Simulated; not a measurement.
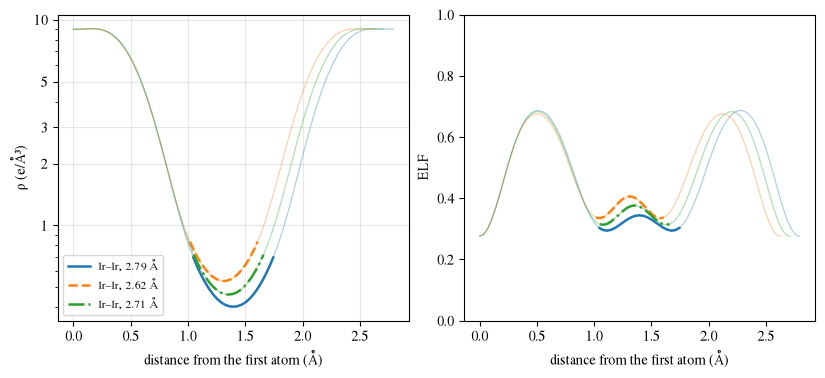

Ir. Valence charge density (pseudo) and ELF along straight lines between neighbouring atoms. Thin, pale parts lie inside the atomic spheres.

Space group C2/c; a structure from a database of computed crystals, not necessarily the ambient phase; changed on purpose from its base cell (strain -0.0750 x Voigt [0, 0, 0, 0, 1, 0], atoms carried along); computed without spin polarisation.

Theory: DFT PBEsol, scalar-relativistic, plane waves, PAW.

The density is the valence pseudo-density of a PAW calculation; it isn't the true density close to the nuclei.

What can be read from the curves?

Answer. Ir–Ir (2.79 Å): ρ is about 0.4 e/Å³ halfway; the ELF is about 0.35 at the midpoint (no shared electron pair shows on this line).
Ir–Ir (2.62 Å): the density is about 0.54 e/Å³ at the midpoint; the ELF is about 0.40 at the midpoint.
Ir–Ir (2.71 Å): the density is about 0.46 e/Å³ at the midpoint; the ELF is about 0.40 at the midpoint.

The PBEsol single point behind this (2 atoms in its input) took 51 s of wall time on one thread of Intel Xeon Platinum 8488C (Sapphire Rapids), with a peak memory of 1.2 GiB. The host was shared with other jobs. The program was a development build.
